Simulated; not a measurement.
# In15BSe16 (charge +1): single-point calculation (part 2 of 2)

In15BSe16 (defect cell, 32 atoms in the cell, total charge +1); DFT PBE, scalar-relativistic, plane waves, PAW, spin-polarised; cutoff 420 eV, 3×3×1 k-mesh, Gaussian smearing of 0.05 eV, collinear spins. The structure derives from a Materials Project entry.

**Output, continued**
```
  k-point 1 ↑: bands = ["-41.8591", "-41.8558", "-41.8539", "-41.8465", "-41.8433", "-41.8413", "-41.8176", "-41.8142", "-41.8126", "-41.7686", ... 63 levels left out ..., "-41.4331", "-41.4310", "-41.4309", "-41.4309", "-41.4309", "-41.4247", "-41.4243", "-9.0423", "-8.9450", "-8.9325", "-8.9225", "-8.9022", "-8.8666", "-8.8661", "-8.8605", "-8.8585", "-8.8251", "-8.8187", "-8.8028", "-8.7886", "-8.7694", "-8.7679", "-8.7659", "-8.7613", "-8.7494", "-8.7401", "-8.7237", "-8.7182", "-8.7059",
      "-8.7023", "-8.7018", "-8.6964", "-8.6928", "-8.6780", "-8.6716", "-8.6579", "-8.6531", "-8.5966", "-8.5937", "-8.5935", "-8.5935", "-8.5835", "-8.5820", "-8.5617", "-8.5332", "-8.5228", "-8.5222", "-8.5184", "-8.5125", "-8.5125", "-8.5075", "-8.5061", "-8.5004", "-8.4966", "-8.4932", "-8.4910", "-8.4867", "-8.4817", "-8.4724", "-8.4597", "-8.4552", "-8.4549", "-8.4543", "-8.4531", "-8.4516", "-8.4514", "-8.4444", "-8.3997", "-8.3926",
      "-8.3883", "-8.3879", "-8.3741", "-8.3586", "-8.3521", "-8.3519", "-8.3466", "-8.3442", "-8.3410", "-8.2536", "-8.2051", "-8.1890", "-8.1886", "-7.6706", "-7.0362", "-6.9872", "-6.8952", "-6.8439", "-6.6423", "-6.5265", "-6.4992", "-6.4719", "-6.3919", "-6.2386", "-6.2190", "-6.1883", "-6.1867", "-6.1228", "-6.1209", "-1.1817", "-0.2432", "-0.2096", "-0.0982", "-0.0886", "-0.0875", "0.0399", "0.0764", "0.3925", "0.6760", "0.7196",
      "0.7335", "0.8962", "1.1084", "1.8337", "2.0141", "2.0692", "2.2106", "2.3793", "2.5852", "2.6657", "2.7144", "2.7767", "2.7889", "3.0413", "3.1019", "3.1774", "3.1809", "3.2199", "3.2796", "3.2916", "3.4050", "3.5338", "3.5552", "3.6053", "3.6570", "3.7663", "3.7937", "3.9293", "3.9356", "3.9742", "3.9934", "4.0384", "4.1138", "4.2304", "4.2748", "4.4420", "4.4688", "4.5224", "4.5255", "4.5634",
      "4.7591", "4.7899", "4.9264", "5.0487", "5.5266", "7.0262", "7.4567", "7.5778", "7.7206", "7.7601", "7.8295", "7.8721", "7.9172", "8.0014", "8.0052", "8.0333", "8.0515", "8.2240", "8.2703", "8.4681", "8.7427", "9.0057", "9.3796", "9.4168", "9.5616", "9.5724", "9.6140", "9.6973", "9.7768", "9.9754", "9.9823", "10.0459", "10.0908", "10.1522", "10.2108", "10.2658", "10.4242", "10.4313", "10.4845", "10.5026",
      "10.5494", "10.5516", "10.5732", "10.5838", "10.6455", "11.4205", "11.5654", "11.7041", "11.7608", "11.8939", "12.0155"]
  k-point 2 ↑: bands = ["-41.8591", "-41.8558", "-41.8539", "-41.8465", "-41.8433", "-41.8413", "-41.8176", "-41.8142", "-41.8126", "-41.7686", ... 63 levels left out ..., "-41.4331", "-41.4310", "-41.4309", "-41.4309", "-41.4309", "-41.4247", "-41.4243", "-9.0422", "-8.9449", "-8.9324", "-8.9226", "-8.9020", "-8.8666", "-8.8663", "-8.8606", "-8.8585", "-8.8251", "-8.8186", "-8.8033", "-8.7887", "-8.7693", "-8.7679", "-8.7659", "-8.7613", "-8.7493", "-8.7400", "-8.7237", "-8.7185", "-8.7059",
      "-8.7024", "-8.7017", "-8.6962", "-8.6930", "-8.6781", "-8.6715", "-8.6579", "-8.6530", "-8.5966", "-8.5937", "-8.5935", "-8.5933", "-8.5836", "-8.5820", "-8.5617", "-8.5331", "-8.5230", "-8.5220", "-8.5184", "-8.5125", "-8.5125", "-8.5074", "-8.5061", "-8.5004", "-8.4967", "-8.4932", "-8.4911", "-8.4867", "-8.4817", "-8.4724", "-8.4597", "-8.4551", "-8.4548", "-8.4543", "-8.4530", "-8.4516", "-8.4514", "-8.4445", "-8.3997", "-8.3926",
      "-8.3883", "-8.3879", "-8.3741", "-8.3589", "-8.3521", "-8.3519", "-8.3464", "-8.3442", "-8.3410", "-8.2536", "-8.2051", "-8.1890", "-8.1886", "-7.6708", "-7.0362", "-6.9872", "-6.8949", "-6.8422", "-6.6451", "-6.5258", "-6.4986", "-6.4719", "-6.3919", "-6.2382", "-6.2195", "-6.1884", "-6.1866", "-6.1229", "-6.1208", "-1.1832", "-0.2434", "-0.2083", "-0.0982", "-0.0887", "-0.0874", "0.0399", "0.0764", "0.3914", "0.6776", "0.7196",
      "0.7338", "0.8964", "1.1084", "1.8352", "2.0144", "2.0688", "2.2103", "2.3809", "2.5863", "2.6652", "2.7144", "2.7777", "2.7878", "3.0407", "3.1020", "3.1774", "3.1809", "3.2200", "3.2798", "3.2912", "3.4049", "3.5313", "3.5550", "3.6056", "3.6570", "3.7656", "3.7938", "3.9290", "3.9361", "3.9741", "3.9936", "4.0379", "4.1136", "4.2301", "4.2743", "4.4419", "4.4686", "4.5225", "4.5255", "4.5634",
      "4.7588", "4.7896", "4.9269", "5.0490", "5.5268", "7.0248", "7.4567", "7.5787", "7.7206", "7.7600", "7.8285", "7.8722", "7.9172", "8.0013", "8.0050", "8.0332", "8.0515", "8.2250", "8.2698", "8.4697", "8.7427", "9.0046", "9.3808", "9.4157", "9.5628", "9.5727", "9.6141", "9.6980", "9.7765", "9.9760", "9.9828", "10.0458", "10.0900", "10.1520", "10.2090", "10.2670", "10.4229", "10.4323", "10.4846", "10.5022",
      "10.5494", "10.5516", "10.5737", "10.5836", "10.6453", "11.4199", "11.5682", "11.7035", "11.7615", "11.8933", "12.0155"]
  k-point 4 ↓: bands = ["-41.8591", "-41.8558", "-41.8539", "-41.8465", "-41.8433", "-41.8413", "-41.8176", "-41.8142", "-41.8126", "-41.7686", ... 63 levels left out ..., "-41.4331", "-41.4310", "-41.4309", "-41.4309", "-41.4309", "-41.4247", "-41.4243", "-9.0422", "-8.9448", "-8.9329", "-8.9221", "-8.9018", "-8.8672", "-8.8665", "-8.8605", "-8.8585", "-8.8251", "-8.8188", "-8.8027", "-8.7887", "-8.7691", "-8.7679", "-8.7659", "-8.7613", "-8.7493", "-8.7400", "-8.7237", "-8.7183", "-8.7059",
      "-8.7023", "-8.7018", "-8.6963", "-8.6930", "-8.6785", "-8.6712", "-8.6579", "-8.6530", "-8.5966", "-8.5937", "-8.5935", "-8.5929", "-8.5835", "-8.5820", "-8.5617", "-8.5331", "-8.5233", "-8.5220", "-8.5184", "-8.5125", "-8.5125", "-8.5067", "-8.5061", "-8.5010", "-8.4971", "-8.4932", "-8.4912", "-8.4867", "-8.4816", "-8.4718", "-8.4597", "-8.4551", "-8.4548", "-8.4543", "-8.4531", "-8.4515", "-8.4515", "-8.4447", "-8.3996", "-8.3926",
      "-8.3883", "-8.3879", "-8.3741", "-8.3594", "-8.3521", "-8.3520", "-8.3459", "-8.3442", "-8.3410", "-8.2536", "-8.2051", "-8.1890", "-8.1886", "-7.6701", "-7.0362", "-6.9871", "-6.8956", "-6.8467", "-6.6406", "-6.5262", "-6.4987", "-6.4720", "-6.3919", "-6.2368", "-6.2206", "-6.1884", "-6.1866", "-6.1228", "-6.1209", "-1.1803", "-0.2431", "-0.2099", "-0.0986", "-0.0889", "-0.0875", "0.0399", "0.0764", "0.3936", "0.6749", "0.7196",
      "0.7332", "0.8962", "1.1084", "1.8323", "2.0138", "2.0689", "2.2109", "2.3774", "2.5847", "2.6657", "2.7143", "2.7761", "2.7891", "3.0423", "3.1003", "3.1775", "3.1806", "3.2197", "3.2790", "3.2917", "3.4049", "3.5373", "3.5553", "3.6061", "3.6569", "3.7683", "3.7935", "3.9302", "3.9370", "3.9746", "3.9929", "4.0379", "4.1140", "4.2308", "4.2738", "4.4421", "4.4686", "4.5224", "4.5254", "4.5634",
      "4.7596", "4.7894", "4.9260", "5.0483", "5.5265", "7.0255", "7.4559", "7.5767", "7.7194", "7.7604", "7.8345", "7.8732", "7.9176", "8.0012", "8.0051", "8.0333", "8.0524", "8.2200", "8.2710", "8.4701", "8.7427", "9.0035", "9.3797", "9.4185", "9.5617", "9.5737", "9.6139", "9.6964", "9.7767", "9.9748", "9.9835", "10.0459", "10.0922", "10.1523", "10.2112", "10.2668", "10.4188", "10.4299", "10.4847", "10.5031",
      "10.5493", "10.5515", "10.5730", "10.5842", "10.6448", "11.4181", "11.5679", "11.7043", "11.7605", "11.8943", "12.0155"]
--- Löwdin populations: 32 sites ---
  site symbol       q [e]    m [muB]
     0      B      3.3792    -0.0000
     1     In     12.7331    -0.0000
     2     In     12.7332    -0.0000
     3     In     12.7332    -0.0000
     4     In     12.5691    -0.0000
     5     In     12.7272    -0.0000
     6     In     12.7272    -0.0000
     7     In     12.7270    -0.0000
     8     In     12.7314    -0.0000
     9     In     12.7314    -0.0000
    10     In     12.7369    -0.0000
    11     In     12.7314    -0.0000
    12     In     12.7328    -0.0000
    13     In     12.7327    -0.0000
    14     In     12.7341    -0.0000
    15     In     12.7328    -0.0000
    16     Se     16.1579    -0.0000
    17     Se     16.1754    -0.0000
    18     Se     16.1579    -0.0000
    19     Se     16.1578    -0.0000
    20     Se     16.1545    -0.0000
    21     Se     16.1597    -0.0000
    22     Se     16.1545    -0.0000
    23     Se     16.1545    -0.0000
    24     Se     15.9822    -0.0000
    25     Se     15.9822    -0.0000
    26     Se     16.1236    -0.0000
    27     Se     15.9833    -0.0000
    28     Se     16.1555    -0.0000
    29     Se     16.1562    -0.0000
    30     Se     16.1365    -0.0000
    31     Se     16.1556    -0.0000
  spilling = 0.001899 (of n_electrons = 453.000000)
--- Bader charges: 32 sites ---
  site symbol  charge [e]  shift [e]    m [muB]
     0      B      0.3072     0.0041     0.0000
     1     In      0.6870     0.0009     0.0000
     2     In      0.6871     0.0009     0.0000
     3     In      0.6864     0.0009     0.0000
     4     In      0.8619     0.0017     0.0000
     5     In      0.7410     0.0018     0.0000
     6     In      0.7407     0.0018     0.0000
     7     In      0.7410     0.0017     0.0000
     8     In      0.7172     0.0016     0.0000
     9     In      0.7173     0.0016     0.0000
    10     In      0.7158     0.0016     0.0000
    11     In      0.7173     0.0016     0.0000
    12     In      0.7185     0.0016     0.0000
    13     In      0.7185     0.0016     0.0000
    14     In      0.7192     0.0016     0.0000
    15     In      0.7185     0.0016     0.0000
    16     Se     -0.6612     0.0016     0.0000
    17     Se     -0.6779     0.0016     0.0000
    18     Se     -0.6612     0.0016     0.0000
    19     Se     -0.6611     0.0016     0.0000
    20     Se     -0.6582     0.0016     0.0000
    21     Se     -0.6630     0.0016     0.0000
    22     Se     -0.6582     0.0016     0.0000
    23     Se     -0.6582     0.0016     0.0000
    24     Se     -0.5543     0.0008     0.0000
    25     Se     -0.5534     0.0008     0.0000
    26     Se     -0.6282     0.0016     0.0000
    27     Se     -0.5536     0.0008     0.0000
    28     Se     -0.6558     0.0016     0.0000
    29     Se     -0.6567     0.0016     0.0000
    30     Se     -0.6375     0.0016     0.0000
    31     Se     -0.6559     0.0016     0.0000
  estimated error of the sums over rays = 3.5e-4 e
```

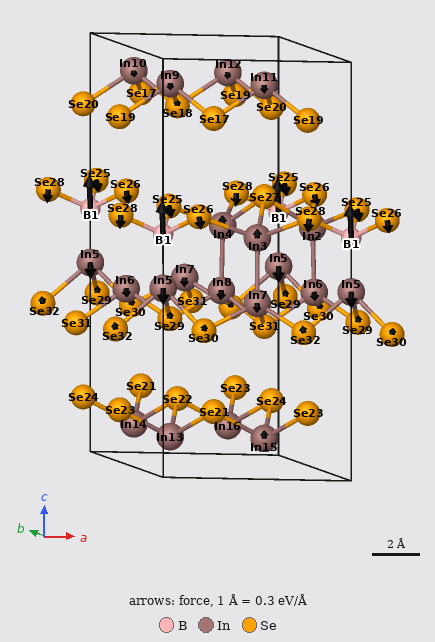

**Figure 1.** Forces on the atoms as black arrows (ball-and-stick view of the cell of the calculation, seen slightly off an axis; bonded neighbours outside the cell are drawn too; atoms are numbered from 1 in the order of the input). The largest act on B1 (0.44 eV/Å); In5 (0.22 eV/Å); Se28 (0.18 eV/Å); Se25, Se26 (0.17 eV/Å), among others. The geometry is not a stationary point of this energy.

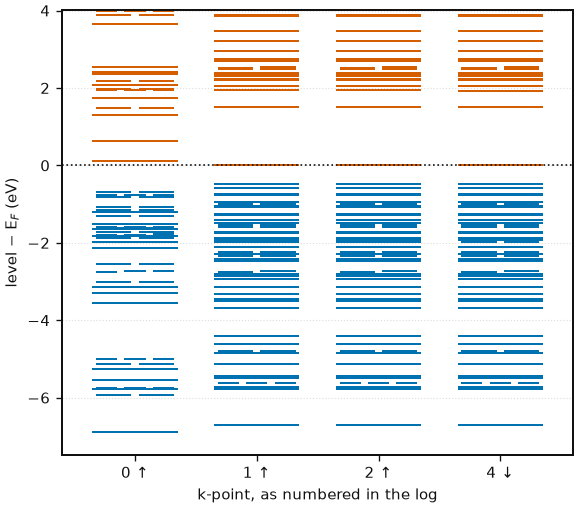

**Figure 2.** Kohn–Sham levels near the Fermi level (dotted) at the few k-points that the log prints; levels within 0.02 eV of each other stand side by side. The system is metallic on the full mesh.

The run was set up as follows.

**Input file**
```yaml
crystal:
  lattice:
    - [8.094659, 0.0, 0.0]
    - [-4.047329, 7.01018, 0.0]
    - [0.0, 0.0, 18.052065]
  atoms:
    - { symbol: B, position: [0.0002803135, 0.0002432363, 0.5809294052], spin: 0.2 }
    - { symbol: In, position: [-0.0146238813, 0.4928071466, 0.5753657616] }
    - { symbol: In, position: [0.5075431464, 0.0149943149, 0.5754334766] }
    - { symbol: In, position: [0.5076040821, 0.4926596215, 0.5753541581] }
    - { symbol: In, position: [0.0002949446, 0.0001940628, 0.451488294] }
    - { symbol: In, position: [-0.0042796584, 0.4975606814, 0.4198479202] }
    - { symbol: In, position: [0.5027165068, 0.0045302899, 0.4199295857] }
    - { symbol: In, position: [0.5024392093, 0.4978194605, 0.4198728585] }
    - { symbol: In, position: [0.1666812755, 0.3332935825, 0.921421763] }
    - { symbol: In, position: [0.1666687751, 0.8333384994, 0.9214098534] }
    - { symbol: In, position: [0.6666872798, 0.3333378057, 0.9217212582] }
    - { symbol: In, position: [0.6667262779, 0.8333316135, 0.9214195024] }
    - { symbol: In, position: [0.1667920983, 0.3335527564, 0.0780836825] }
    - { symbol: In, position: [0.1668027428, 0.8332173726, 0.0780716573] }
    - { symbol: In, position: [0.6666886464, 0.3333287247, 0.0781312013] }
    - { symbol: In, position: [0.6664673321, 0.833227528, 0.0780783129] }
    - { symbol: Se, position: [0.333560239, 0.1667614203, 0.8498472158] }
    - { symbol: Se, position: [0.3333598806, 0.6666539892, 0.8493882345] }
    - { symbol: Se, position: [0.8332555414, 0.1667614999, 0.8498577481] }
    - { symbol: Se, position: [0.8332563986, 0.6664566094, 0.8498429296] }
    - { symbol: Se, position: [0.3332123045, 0.1665868451, 0.1495960517] }
    - { symbol: Se, position: [0.3333543447, 0.6666692122, 0.1499267653] }
    - { symbol: Se, position: [0.8334199239, 0.1665973366, 0.1495961508] }
    - { symbol: Se, position: [0.8334316639, 0.6668063407, 0.1495950072] }
    - { symbol: Se, position: [0.1380245395, 0.276760483, 0.6321849873], spin: 0.2 }
    - { symbol: Se, position: [0.1384059827, 0.8616780254, 0.632289718], spin: 0.2 }
    - { symbol: Se, position: [0.6670944134, 0.3335199094, 0.6560597116] }
    - { symbol: Se, position: [0.7233179719, 0.8620926641, 0.6322991151], spin: 0.2 }
    - { symbol: Se, position: [0.1568397327, 0.3132973486, 0.3610279531] }
    - { symbol: Se, position: [0.156891832, 0.8433254116, 0.3612872778] }
    - { symbol: Se, position: [0.6669613404, 0.333335199, 0.3456289294] }
    - { symbol: Se, position: [0.6872410248, 0.8435080315, 0.3610785557] }
magnetization:
  spin_polarized: true
total_charge: 1
basis:
  ecutwfc: 420
  fft_grid_basis: typed
kpoints:
  mp_grid: { grid: [3, 3, 1] }
hamiltonian:
  xc: pbe
  pseudopotentials: { kind: paw }
scf:
  occupations: { method: gaussian, width: 0.05 }
output:
  forces: true
  stress: false
  eigenvalues: true
  bader: true
  write_density: true
  volumetric_format: npy
  populations: true
```

Run as:
```bash
dft run input.yaml --threads 4 --pin off --max-ram 10240MiB --backend cpu --events-out ev --progress --plain --runs-dir out
```

**Key numbers**

```json
{"quantity": "outcome", "value": "converged"}
{"quantity": "electrons treated", "value": "453"}
{"quantity": "free energy", "value": "−171649.1206 eV"}
{"quantity": "Fermi energy", "value": "5.519 eV"}
{"quantity": "gap on the k-point mesh", "value": "none (metallic)"}
{"quantity": "net moment of the cell", "value": "0.00 μB"}
{"quantity": "integrated absolute moment", "value": "0.00 μB"}
{"quantity": "largest force (length of the vector)", "value": "0.436 eV/Å"}
{"quantity": "hardware", "value": "4 threads of Arm Neoverse N1, 98 GiB of memory available, shared host"}
{"quantity": "wall time", "value": "10 min (CPU time 39 min)"}
{"quantity": "peak memory", "value": "5.8 GiB"}
```

**Notes**

The program warns: starting moments were lost or changed.
